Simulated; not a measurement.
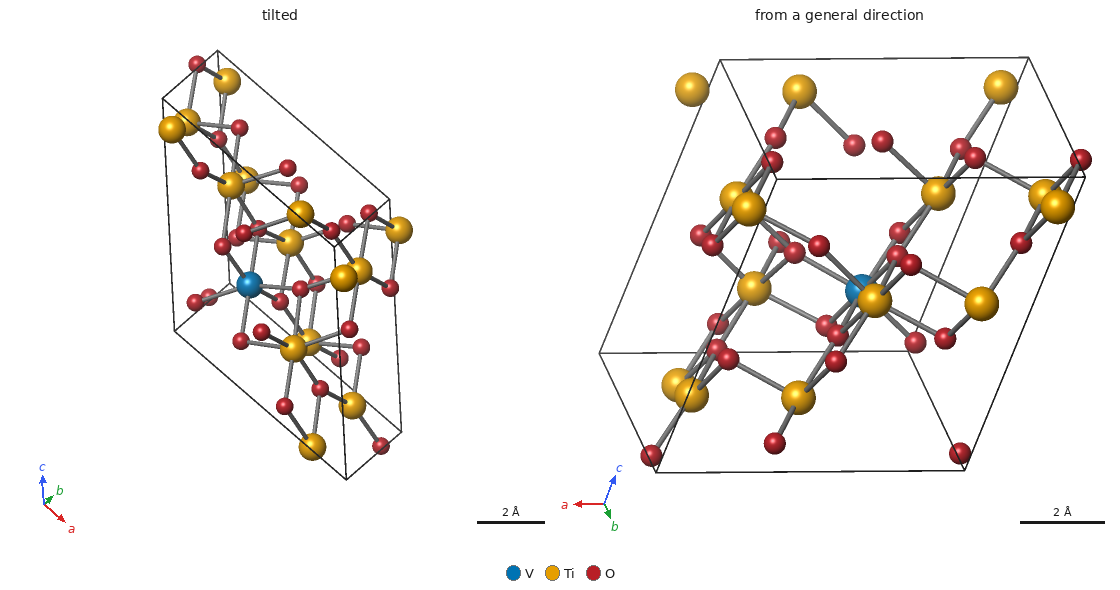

We look at a ball-and-stick model of the crystal slightly off an axis and from a general direction. Lines trace the edges of the supercell. The host is TiO2, in a cell of 30 sites, and the cell carries a charge of +1.

Question: Name the defect and give its surroundings.

Answer: Vanadium on a titanium site (a substitutional impurity). It is bonded to six O in a distorted octahedral arrangement at about 1.9 Å. Some metal-metal contacts may not be counted.

Computed with DFT PBEsol, scalar-relativistic, plane waves, PAW. Settings: wavefunction cutoff 420 eV, a 2×2×2 mesh of k-points, Gaussian smearing of 0.02 eV, collinear spins.

Question: Does the defect leave unpaired spin?

Answer: No net moment in this solution.

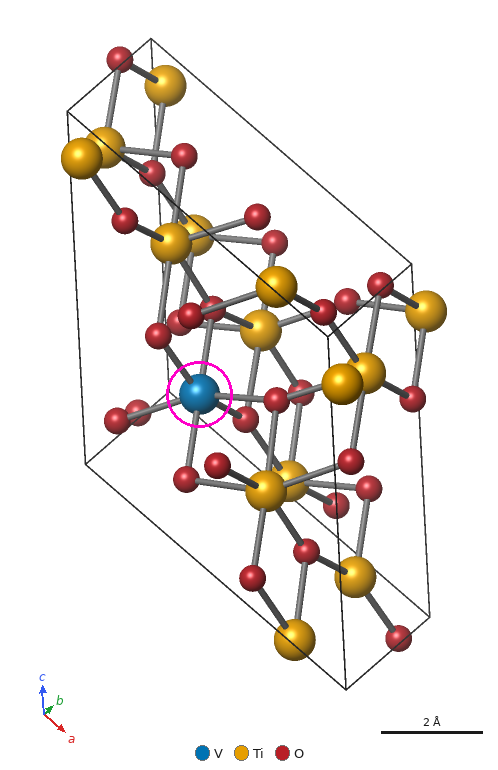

The same cell with a ring at the defect's site.

The atoms were relaxed in the host's cell with DFT PBEsol, scalar-relativistic, plane waves, PAW.

Timing: a run of the PBEsol relaxation behind this (30 atoms in its input) took 1.7 min (wall time) on 8 threads of Arm Neoverse N1, with a peak memory of 1.7 GiB. The machine was shared, so the time is rough. The program was a development build.
